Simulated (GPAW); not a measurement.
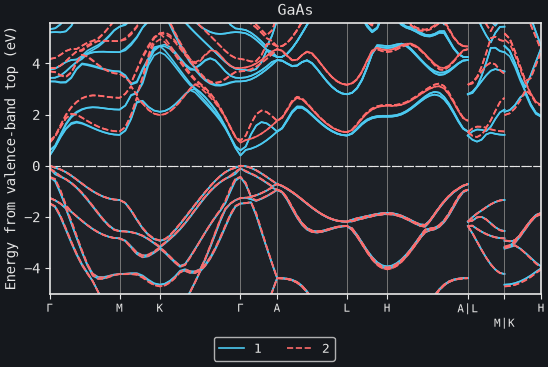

Band structures of wurtzite GaAs, space group P6_3mc, 4 atoms in the cell (a = 3.994 Å, c = 6.586 Å (hexagonal axes)), by two methods on the same cell. Each is counted from its own valence-band top.

Which curve is which? The methods: AM05+SOC, M06-L+SOC.

Answer. 1 is AM05+SOC; 2 is M06-L+SOC. AM05+SOC gives a gap of 0.40 eV along the path and M06-L+SOC gives a gap of 0.90 eV along the path.

Settings. AM05+SOC: PAW data sets generated in the run's folder for this functional, spin-orbit coupling, no magnetisation, 6×6×3 k mesh, 600 eV cutoff, Fermi-Dirac smearing of 0.05 eV (GPAW). M06-L+SOC: GPAW PAW data sets (gpaw-data 1.2.1), spin-orbit coupling, no magnetisation, 6×6×3 k mesh, 600 eV cutoff, Fermi-Dirac smearing of 0.05 eV (GPAW 26.7.0).

The cell is at 1 GPa in AM05+SOC and 4 GPa in M06-L+SOC. Spin-orbit coupling was added after a scalar SCF, so levels and gaps hold it while energy, forces, pressure and moments don't. This program's spin-orbit splittings come out too wide for heavy elements. The usual form of GaAs is zincblende. The potentials hold the d shell of Ga in the core, which widens gaps. LDA, GGA and most meta-GGA functionals understate gaps. M06-L+SOC: the PAW data sets were made with another functional.

Wall-clock times with 4 atoms in the input: AM05 band structure, 32 s on one thread of AMD EPYC 9R45 (Zen 5); M06-L band structure, 7.9 min on one thread of Arm Neoverse V1. This isn't a like-for-like benchmark. The hosts were shared with other jobs.
